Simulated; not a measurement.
Input of the run:

```yaml
crystal:
  lattice:
    - [3.095, 0.0, 0.0]
    - [-1.5475, 2.6803486247, 0.0]
    - [0.0, 0.0, 15.17]
  atoms:
    - { symbol: Si, position: [0.6666666667, 0.3333333333, 0.4583] }
    - { symbol: Si, position: [0.3333333333, 0.6666666667, 0.9583] }
    - { symbol: Si, position: [0.6666666667, 0.3333333333, 0.7917] }
    - { symbol: Si, position: [0.3333333333, 0.6666666667, 0.2917] }
    - { symbol: Si, position: [0.0, 0.0, 0.625] }
    - { symbol: Si, position: [0.0, 0.0, 0.125] }
    - { symbol: C, position: [0.6666666667, 0.3333333333, 0.3333] }
    - { symbol: C, position: [0.3333333333, 0.6666666667, 0.8333] }
    - { symbol: C, position: [0.6666666667, 0.3333333333, 0.6667] }
    - { symbol: C, position: [0.3333333333, 0.6666666667, 0.1667] }
    - { symbol: C, position: [0.0, 0.0, 0.5] }
    - { symbol: C, position: [0.0, 0.0, 0.0] }
hamiltonian:
  xc: pbe
  pseudopotentials: { kind: nc, source: spms }
kpoints:
  mp_grid: { grid: [10, 10, 2] }
  band_path:
    path:
      - [[0.0, 0.0, 0.0], [0.5, 0.0, 0.0], [0.3333333333, 0.3333333333, 0.0], [0.0, 0.0, 0.0], [0.0, 0.0, 0.5], [0.5, 0.0, 0.5], [0.3333333333, 0.3333333333, 0.5], [0.0, 0.0, 0.5]]
      - [[0.5, 0.0, 0.5], [0.5, 0.0, 0.0]]
      - [[0.3333333333, 0.3333333333, 0.0], [0.3333333333, 0.3333333333, 0.5]]
    npoints: 10
scf:
  occupations: { method: fermi_dirac, width: 0.05 }
  n_extra_bands: 30
output:
  forces: true
  stress: true
  eigenvalues: true
  fatbands: true
  write_density: true
  write_potential: true
  elf: true
  volumetric_format: npy
```

System: SiC, space group P6_3mc (No. 186), 12 atoms in the cell.

Level of theory: PBE, SPMS NC, no spin polarisation, no spin-orbit coupling, 10×10×2 k mesh, 1034 eV cutoff, Fermi-Dirac smearing of 0.05 eV.

What does the calculation give for the electronic structure? The path is Γ–M–K–Γ–A–L–H–A|L–M|K–H.

The material is gapped. The gap along this path is 2.02 eV and indirect, from the valence-band top at Γ to the conduction-band bottom between L and M; the smallest direct gap is 3.12 eV, at M. At M the lowest conduction band lies only 0.01 eV higher. At A the top valence band lies only 0.10 eV lower. Two bands meet at the valence-band top at Γ: it is doubly degenerate (spin aside). The next level lies only 0.05 eV lower. The direct gaps are 3.12 eV at M, 3.37 eV at L and 5.54 eV at K.

LDA, GGA and most meta-GGA functionals understate gaps.

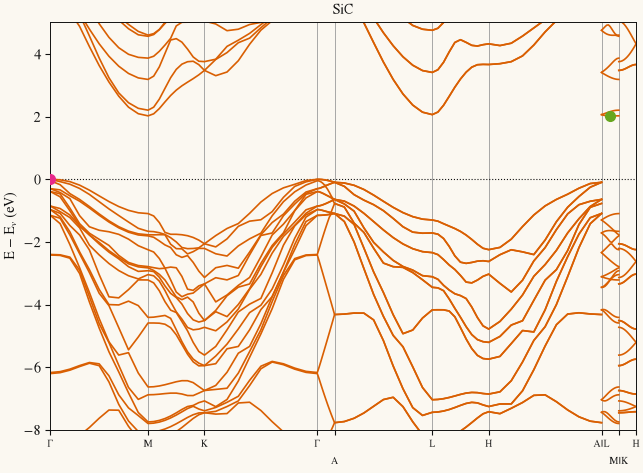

Band structure. Energies are counted from the top of the valence band.

The PBE band structure behind this (12 atoms in its input) took 75 s (wall time) on 2 threads of Intel Xeon Platinum 8488C (Sapphire Rapids), with a peak memory of 1.7 GiB. Command: `dft run input.yaml --threads 2 --pin off --max-ram 5120MiB --backend cpu --events-out ev --progress --plain --runs-dir out`. The host was shared with other jobs. The program was a development build.
